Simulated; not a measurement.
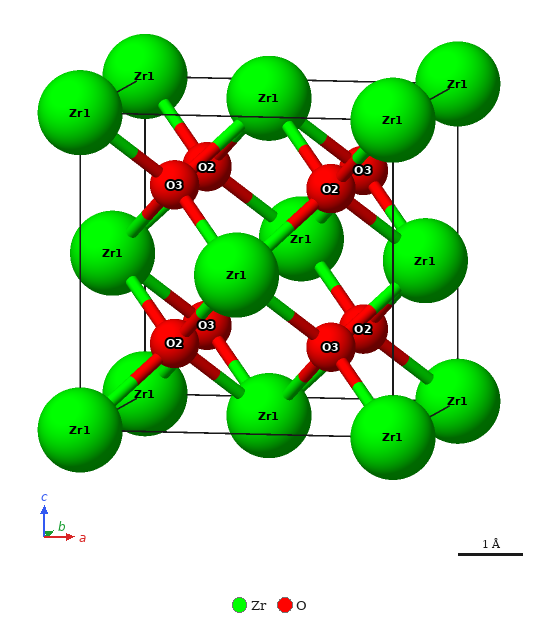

**Figure 1.** The input geometry (ball-and-stick view of the cell 4 times as large as that of the calculation, set on its symmetry axes, seen slightly off an axis; atoms are numbered from 1 in the order of the input).

**ZrO2: single-point calculation**

- system: ZrO2 (Fm-3m, 3 atoms in the cell)
- method: DFT PBE, scalar-relativistic, plane waves, PAW, PAW set soft_1, no spin polarisation

The structure derives from an entry of the Crystallography Open Database. Figures and captions count atoms from 1; the log counts them from 0 in places.

Input
```yaml
crystal:
  lattice:
    - [0.0, 2.535, 2.535]
    - [2.535, 0.0, 2.535]
    - [2.535, 2.535, 0.0]
  atoms:
    - { symbol: Zr, position: [0.0, 0.0, 0.0] }
    - { symbol: O, position: [0.25, 0.25, 0.25] }
    - { symbol: O, position: [0.75, 0.75, 0.75] }
basis:
  ecutwfc: 420
kpoints:
  mp_grid: { grid: [6, 6, 6] }
hamiltonian:
  xc: pbe
  pseudopotentials: { kind: paw, paw: { folder: soft_1 } }
scf:
  occupations: { method: gaussian, width: 0.1 }
output:
  forces: true
  stress: true
  eigenvalues: true
```

Machine: 4 threads of Arm Neoverse V2, 24 GiB of memory available, shared host.

Launch command:
```bash
dft run input.yaml --threads 4 --pin off --max-ram 8192MiB --backend cpu --events-out ev --progress --plain --runs-dir out
```

Output
```
Engine: dft, aarch64-unknown-linux-gnu
Pseudopotentials: kind: paw
Pseudopotential: Zr, paw, valence charge 12, recommended cutoff 420 eV (normal), [file]
Pseudopotential: O, paw, valence charge 6, recommended cutoff 420 eV (normal), [file]
Functional definition: PBE
  parameter kappa = 0.804
  parameter beta = 0.06672455060314922
  exchange = pbe_x(kappa = kappa, mu = beta*pi^2/3)
  correlation = pbe_c(beta = beta)
Crystal: 3 atoms, lattice volume = 32.581 Å³
Basis set: ecut = 420 eV, 609 PW (Γ), exchange–correlation on 48×48×48 points (8 copies of the dense FFT grid, shifted against one another)
Bands: 16, of which v1, the nominal top of the filled ones, is band 12 counted from 1 (11 counted from 0)
Symmetry: 48 space group operations
Space group: Fm-3m (ITA 225), of the structure as read, at distance tolerance 3.2e-5 Å
k-points: 16 of 216
Non-local potential: Zr, projectors of the file, l = 0: 3, l = 1: 2, l = 2: 2, l = 3: 1
Non-local potential: O, projectors of the file, l = 0: 2, l = 1: 2, l = 2: 1
PAW form: soft (Blöchl's): semilocal exchange-correlation on the pseudo side does not see the compensation charge
PAW one-centre angular grid: Zr, 590 points (default); XC on 64 Gauss nodes
PAW one-centre angular grid: O, 110 points (default); XC on 64 Gauss nodes
Initial density: superposition of atomic densities (chi_scale 0.1, normalization cell, long waves kept (reshape's long-wave potential 0.00 eV rms))
Initial wavefunctions: pseudopotential atomic-orbital guess
Functional: x = pbe(κ = 0.804, μ = 0.2195149727645171), c = pbe(β = 0.06672455060314922)
SCF iter   1: F=—  HF=-5323.938208 eV  |F-HF|=—  |Δ(HF+E_count)|=         —  Δρ=6.08e-2  dr2=1.19e0  ethr=3.10e-3  ⟨swp⟩=5.3  Hψ=1213  notcnv=0
preconditioner: auto → none  [insulator: Δε(μ)=3.872 eV  Ē_g=17.548 eV  σ=0.100 eV  W_gap=1.00  n_scr=14 (ndim 8)  ℏωp=30.5 eV  f_vac=0.000  D(μ)=0.00/eV (n_scr^D=0)  ε∞_Penn≈4.0]
SCF iter   2: F=—  HF=-5323.796602 eV  |F-HF|=—  |Δ(HF+E_count)|=   1.42e-1  Δρ=2.56e-2  dr2=1.33e-1  ethr=3.10e-3  ⟨swp⟩=2.9  Hψ=568  notcnv=0
SCF iter   3: F=—  HF=-5323.832544 eV  |F-HF|=—  |Δ(HF+E_count)|=   3.59e-2  Δρ=6.41e-3  dr2=1.23e-2  ethr=5.54e-4  ⟨swp⟩=2.0  Hψ=297  notcnv=0
SCF iter   4: F=—  HF=-5323.835874 eV  |F-HF|=—  |Δ(HF+E_count)|=   3.33e-3  Δρ=5.37e-4  dr2=4.04e-5  ethr=5.13e-5  ⟨swp⟩=3.0  Hψ=414  notcnv=0
SCF iter   5: F=—  HF=-5323.835835 eV  |F-HF|=—  |Δ(HF+E_count)|=   3.89e-5  Δρ=1.29e-4  dr2=1.48e-6  ethr=1.68e-7  ⟨swp⟩=2.2  Hψ=436  notcnv=0
SCF iter   6: F=-5323.835838 eV  HF=-5323.835838 eV  |F-HF|=8.89e-9  |Δ(HF+E_count)|=   2.55e-6  Δρ=5.93e-6  dr2=6.73e-9  ethr=4.17e-10  ⟨swp⟩=6.9  Hψ=1319  notcnv=0
SCF 1 converged in 6 iterations: F = -5323.835838 eV  dr2 = 6.73e-9
  greatest PAW one-centre occupation: 0.997 electrons in one spin orbital (limit 2), on the Zr atom at site 0 (counted from 0), in its partial waves of l = 0
SCF converged after 6 iterations
Free energy (F): -5323.835838 eV
Harris-Foulkes:  -5323.835838 eV  (|F-HF|=8.89e-9)
Internal energy: -5323.835838 eV  (E = F + TS)
E sigma→0 (E₀):  -5323.835838 eV
Fermi energy:    13.992620 eV
--- Per-component energies (eV) ---
  E_band       = -57.487736
  E_kinetic    = 657.348757
  E_local      = -1102.925749  (includes V_loc(G=0)·N_el)
  E_nonlocal   = 176.192365
  E_hartree    = 380.726023
  E_xc         = -300.671502
  E_vxc        = -369.213417  (∫ρ·V_xc dr)
  E_paw        = -3288.756006  (= ΣΔE_a)
  E_vpaw       = -180.343359  (= ΣTr[D̂ρ^β])
  E_aug_tail   = 0.001568  (compensation charges beyond the density's cutoff)
  E_ewald      = -1845.751294
  E_smearing   = -0.000000  (= −TS)
  E_closure    = 0.000000  (closes the sum)
  Σ components = -5323.835838   (vs F -5323.835838, Δ=0.00e0)
--- Forces (eV/Å), atoms counted from 1 ---
  atom   1  Zr    -0.00000000    -0.00000000     0.00000000
  atom   2  O      0.00000000     0.00000000     0.00000000
  atom   3  O     -0.00000000     0.00000000    -0.00000000
  max |Σ_I F_I| component: 2.31e-18 eV/Å
--- Stress (GPa, compression-positive) ---
        6.754358      -0.000000      -0.000000
       -0.000000       6.754358      -0.000000
       -0.000000      -0.000000       6.754358
  P = ⅓ Tr σ = 6.7544 GPa (67.544 kbar)
--- Band table (eV; the first three rows and the last of 16) ---
  k-point 0: bands = ["-35.7327", "-13.5498", "-13.5498", "-13.5498", "-5.9599", "-3.3526", "6.9944", "6.9944", "6.9944", "11.7582", "11.7582", "11.7582", "15.6898", "15.6898", "18.9596", "21.8023"]
  k-point 1: bands = ["-35.7202", "-13.7492", "-13.5685", "-13.5685", "-5.5829", "-3.6135", "7.2563", "7.2563", "7.7208", "11.1552", "11.3070", "11.3070", "16.1419", "16.1419", "19.5614", "21.1292"]
  k-point 2: bands = ["-35.6951", "-14.1084", "-13.6055", "-13.6055", "-5.0361", "-3.8425", "7.7819", "7.7819", "9.1103", "10.2120", "10.7583", "10.7583", "16.4663", "16.4663", "18.6925", "20.9509"]
  k-point 15: bands = ["-35.6659", "-14.1908", "-13.8937", "-13.7374", "-4.3772", "-3.9629", "6.8967", "8.2800", "9.5015", "10.3167", "10.8617", "12.1441", "16.5666", "17.0441", "18.4184", "19.0752"]
```

Results in brief

```csv
quantity,value
outcome,converged
space group (tolerance 0.01 Å),Fm-3m (225)
electrons treated,24
free energy,−5323.8358 eV
Fermi energy,13.993 eV
gap on the k-point mesh,3.40 eV
pressure,6.75 GPa
largest force (length of the vector),under 0.001 eV/Å
peak memory,0.26 GiB
```

Notes

The cell is under a pressure of 6.8 GPa at this level, so it is not at its equilibrium volume.
